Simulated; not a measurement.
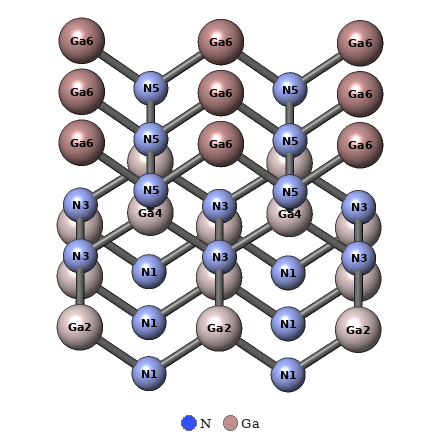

The system is F on a GaN(100) slab cut from the F-43m phase, its upper half relaxed before the scan (6 atoms of substrate and one adsorbate in a 1 × 1 cell); the picture shows it without the atoms that are moved over the map. F is moved over the surface cell; relaxed at each place: the height of the adsorbate's atoms; substrate rigid; the origin of the map has the adsorbate above Ga6. Places are given modulo a cell vector. The map is drawn in real space over the plane of the surface. The scan uses an 8 × 8 grid; 25 points were computed and 39 follow by symmetry. All energies are given in eV relative to the lowest grid point. With one adsorbate in each 1 × 1 cell, its nearest image is 3.2 Å away, so neighbouring adsorbates interact. Computed with an electronic-structure code, DFT PBE, scalar-relativistic, plane waves, PAW. Settings: cutoff 420 eV, k-mesh 8×8×1, gaussian smearing 0.05 eV, spin-polarised.

Range: position of F7 along the first surface vector from 0.000 to 0.875; position of F7 along the second surface vector from 0.000 to 0.875.

> What landscape does the calculation give?

The lowest grid point is at a bridge site between two Ga atoms, (0/8, 4/8) of the cell vectors. The highest grid point, a fourfold hollow over a third-layer Ga atom, (4/8, 4/8) of the cell vectors, lies 1.13 eV above the lowest. On the interpolated surface the easiest way out of the lowest well to its copy in the next cell or period passes a barrier of about 0.78 eV. At the lowest point the adsorbate has 2 Ga at 1.96 Å as nearest neighbours, at the highest 4 Ga at 2.47 Å. Its relaxed height above the top atom is 1.12 Å at the lowest and 0.97 Å at the highest point.

```
second ↓, first →   0/8   1/8   2/8   3/8   4/8   5/8   6/8   7/8
              7/8  0.75  0.76  0.80  0.91  1.02  0.91  0.80  0.76
              6/8  0.63  0.65  0.73  0.91  1.07  0.91  0.73  0.65
              5/8  0.31  0.36  0.53  0.88  1.11  0.88  0.53  0.36
              4/8  0.00  0.08  0.36  0.84  1.13  0.84  0.36  0.08
              3/8  0.31  0.36  0.53  0.88  1.11  0.88  0.53  0.36
              2/8  0.63  0.65  0.73  0.91  1.07  0.91  0.73  0.65
              1/8  0.75  0.76  0.80  0.91  1.02  0.91  0.80  0.76
              0/8  0.78  0.79  0.82  0.91  1.00  0.91  0.82  0.79
```

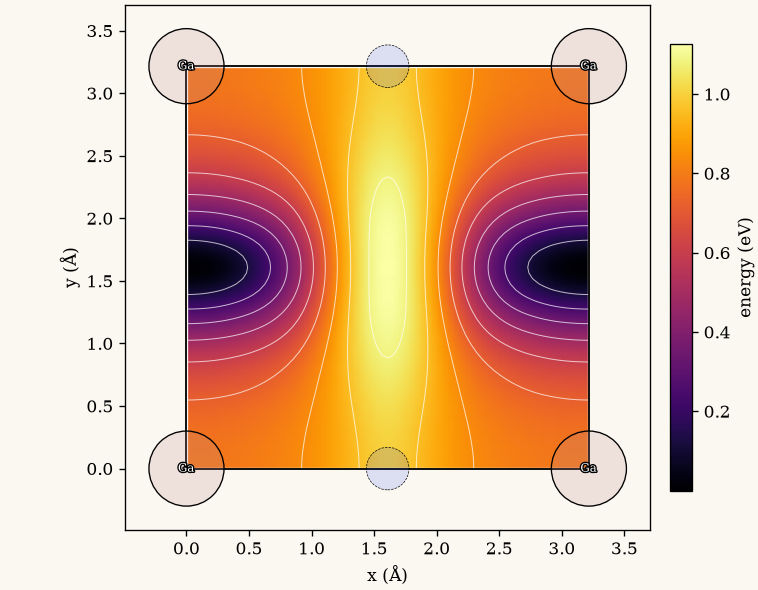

Drawn: a smooth colour map with a few white contour lines, labelled circles for the atoms of the top layer and small ones for the second layer, the outline of one cell of the plane. Between grid points the surface is interpolated.

Each point was launched as `dft run input.yaml --threads 2 --pin off --max-ram 6144MiB --backend cpu --events-out ev --progress --plain --runs-dir out`. The whole map (25 points run) took 31 min on 2 threads of AMD EPYC 9R45 96-Core Processor (Zen 5) (shared host).
